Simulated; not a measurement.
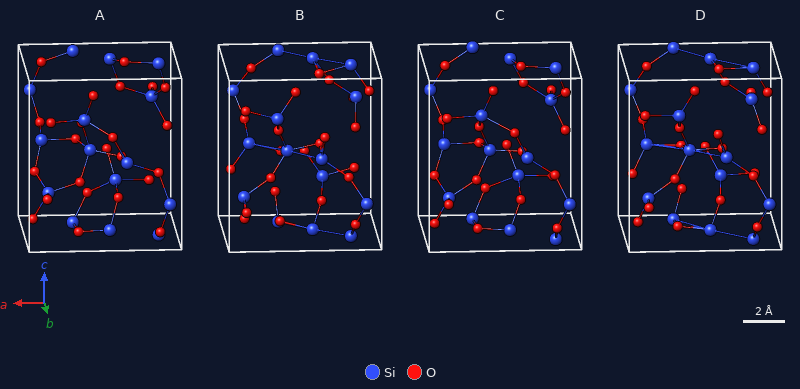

4 geometries from one relaxation of a crystal of SiO2 (set up in P4_12_12), in shuffled order. The picture is a ball-and-stick view of the cell of the calculation, seen from a free direction.

Computed with DFT, PBE, plane-wave PAW, default files, scalar-relativistic. Set-up: plane-wave cutoff 420 eV; k-point mesh 3 × 3 × 3; occupations fermi dirac; smearing width 0.02 eV; no spin polarisation; atoms relaxed in a fixed cell; force threshold 0.02 eV/Å; at most 60 steps.

Question: Order the frames from highest to lowest energy.

Answer: B, D, C, A. They are steps 0, 2, 3, 8, at +907 meV per atom, +374 meV per atom, +140 meV per atom relative to the last. The largest moves, 0.65 Å, are those of O atoms. By element the largest moves are O 0.65 Å, Si 0.45 Å. The cell stays as it was. Some distances before and after: O–Si 2.483 → 1.645 Å, Si–Si 2.358 → 2.814 Å, O–Si 1.573 → 1.657 Å, O–Si 1.614 → 1.674 Å. New near contacts form: O–Si (2.48 → 1.65 Å). Bond angles that change, for instance: O–Si–O 131.8° → 94.6°, Si–O–Si 155.3° → 126.0°, O–Si–O 107.0° → 134.6°. The space group stays P4_12_12 (No. 92). The energy falls by 907 meV per atom in 7 accepted moves (8 points after the start). Largest force component: 4.2 eV/Å at the start, 0.0091 eV/Å at the end. 1 step only repeated the SCF at the same geometry. The run took 57 s on 4 threads of Intel(R) Xeon(R) 6975P-C (Granite Rapids), with other jobs on the host, peak memory 1.7 GiB.
